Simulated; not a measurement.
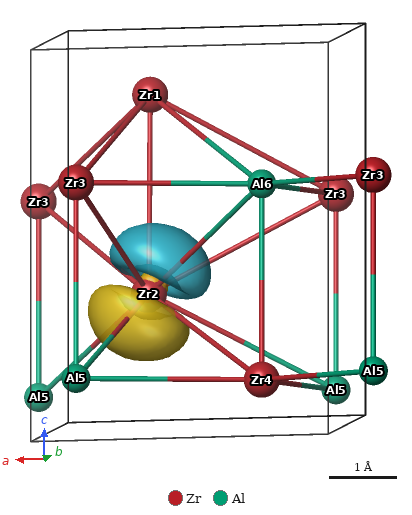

Zr$_{2}$Al: one atom of the 6-atom cell (and its periodic copies) was moved a little. Density after less density before, yellow at +0.1 and cyan at −0.1 e/Å³, seen at an oblique angle; cell a = 4.90 Å, b = 4.90 Å, c = 5.94 Å, α = 90.00°, β = 90.00°, γ = 120.00°. The lobes lie largely inside the PAW sphere, where the density is a smoothed one.

Space group P6_3/mmc. The cell comes from a database of computed structures, not from a measurement.

Level of theory: DFT PBE, scalar-relativistic, plane waves, PAW.

### Which atom moved, and which way?

Zr2 moved towards the yellow lobe, downwards in the picture. In the run the shift was 0.05 Å roughly along [1 0 −2] in the axes of the cell drawn.

### How much does the computed force on the atom change?

The force on it changes by 0.36 eV/Å along the move, against it: a stiffness of about 7.3 eV/Å² for this sublattice shift.

Run times: 71 s (moved atom) and 27 s (base cell), on 2 threads of Arm Neoverse V1 (shared host).
